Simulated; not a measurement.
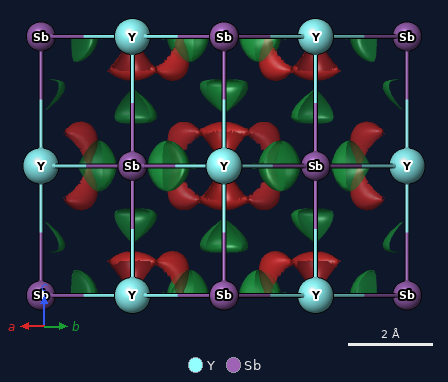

The picture shows: YSb. Bonding charge density, ρ(crystal) − Σ ρ(neutral atoms): green surfaces at +0.03 and red ones at −0.03 e/Å³, in the conventional cell seen along [110] (the regions close to the nuclei are left out). Cores are masked to 1.0 Å (Y) and 0.9 Å (Sb).

Space group Fm-3m.

Level of theory: DFT PBE, scalar-relativistic, plane waves, PAW.

Core electrons are frozen (PAW), so the fields are smoothed inside the atomic spheres.

Input file:

```
crystal:
  lattice:
    - [0.0, 3.095, 3.095]
    - [3.095, 0.0, 3.095]
    - [3.095, 3.095, 0.0]
  atoms:
    - { symbol: "Y", position: [0.5, 0.5, 0.5] }
    - { symbol: Sb, position: [0.0, 0.0, 0.0] }
basis:
  ecutwfc: 420
  fft_grid_basis: typed
kpoints:
  mp_grid: { grid: [8, 8, 8] }
hamiltonian:
  xc: pbe
  pseudopotentials: { kind: paw }
scf:
  occupations: { method: gaussian, width: 0.05 }
output:
  forces: true
  stress: true
  eigenvalues: true
  bader: true
  write_density: true
  volumetric_format: npy
  elf: true
```

Command:

```sh
dft run input.yaml --threads 1 --pin off --max-ram 3072MiB --backend cpu --events-out ev --progress --plain --runs-dir out
```

The picture shows the conventional cell (a = 6.19 Å, b = 6.19 Å, c = 6.19 Å, α = 90.00°, β = 90.00°, γ = 90.00°).

Q: What does the deformation density say about the bonding?

A: Sb–Y (3.10 Å): Δρ is +0.04 e/Å³ at the midpoint.
Over the whole cell, outside the masked cores, the largest gain, 0.05 e/Å³, lies 1.3 Å from an antimony nucleus and 1.8 Å from an yttrium one, and the largest loss, 0.05 e/Å³, lies 1.2 Å from an yttrium nucleus.
The rearranged charge, half the integral of |Δρ|, is about 0.24 e an atom.
Bader charges: Y +1.63 and Sb −1.63 e.

Cost: the run behind this (2 atoms in its input) needed 16 s (wall time) on one thread of Arm Neoverse N1, with a peak memory of 0.33 GiB. The host was shared with other jobs. The program was a development build.
